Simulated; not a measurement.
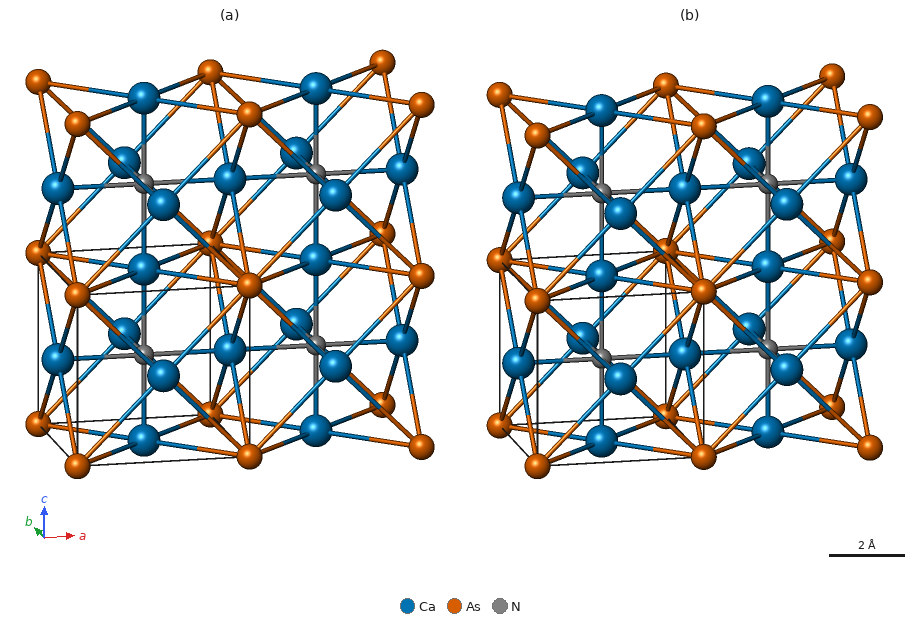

Left: a symmetric starting cell of Ca₃AsN. Right: the same structure after one change, at the same scale. Style: ball-and-stick. Shown: the cell of the calculation, repeated 2 × 1 × 2 with one cell outlined, slightly off an axis.

Theory: DFT PBEsol, scalar-relativistic, plane waves, PAW. Settings: plane-wave cutoff 420 eV; k-point mesh 8 × 8 × 8; occupations gaussian; smearing width 0.05 eV; no spin polarisation.

Question: Which change leads from the left to the right?

Answer: All lengths are scaled by −3.4 % (volume −9.8 %), the atoms keeping their fractional coordinates. No relaxation follows. The starting cell wasn't computed here and needn't be at equilibrium, so the pressure needn't be due to the change alone.

Question: What does the change do?

Answer: Among the bonded contacts that change: As–Ca 3.359 → 3.246 Å, Ca–N 2.375 → 2.295 Å. The space group stays Pm-3m (No. 221). The pressure is 5.5 GPa (not all of it need come from the change, since the unchanged cell can be under pressure at this level too). All forces vanish by symmetry.

The PBEsol single point behind this (5 atoms in its input) took 6.7 s on one thread (processor not recorded). The program was a development build.
